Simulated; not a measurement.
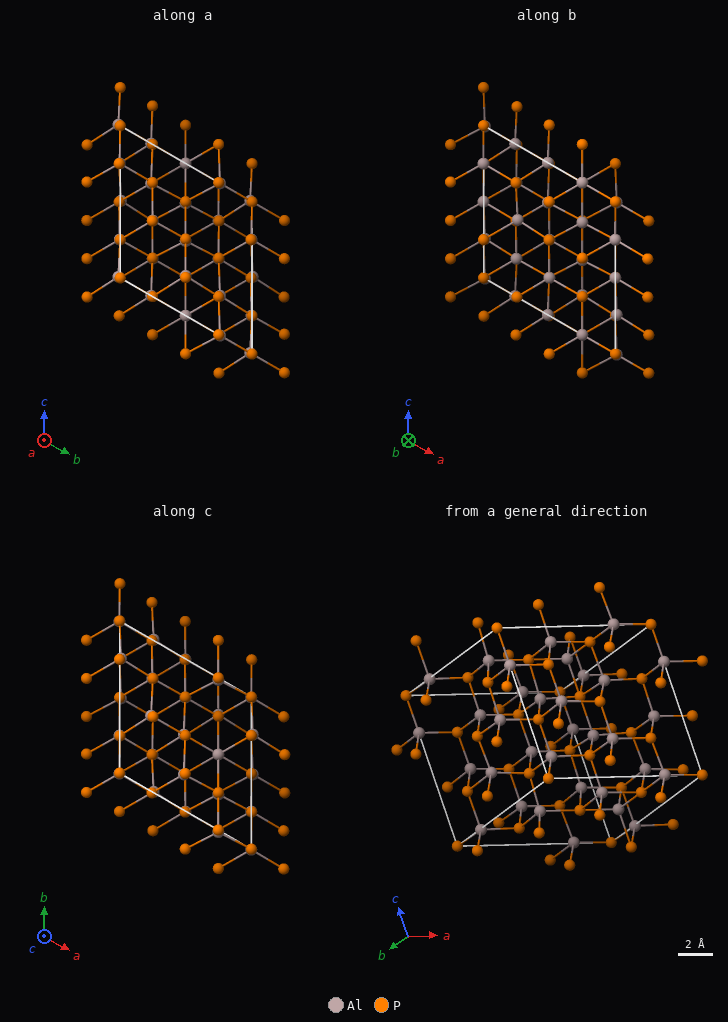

Drawn in the ball-and-stick manner and seen along the a axis, along the b axis, along the c axis and from a general direction. Atoms at the boundary of the simulation cell (the box) are drawn once for each face, edge or corner they touch. Some atoms of the next cells are drawn as well.

Cell parameters: a = 9.54 Å, b = 9.54 Å, c = 9.54 Å, α = 109.47°, β = 109.47°, γ = 109.47°.

The composition is Al₁₇P₁₆.

**Describe the coordination of Al.**

Each Al has four P in a tetrahedral arrangement at about 2.3 to 2.5 Å.

**Does the bonding give isolated units, chains, sheets or a framework?**

The bonds build a three-dimensional framework.

It goes back to a structure listed in the Materials Project, repeated into a supercell with a point defect put in. The atoms were relaxed in a fixed cell with the program, DFT PBE, scalar-relativistic, plane waves, PAW.

Time and hardware: the PBE relaxation behind this (33 atoms in its input) took 95 s of wall time on 4 threads of Intel Xeon Platinum 8259CL (Skylake/Cascade Lake), with a peak memory of 1.8 GiB. The host was shared, and the program was a development build.
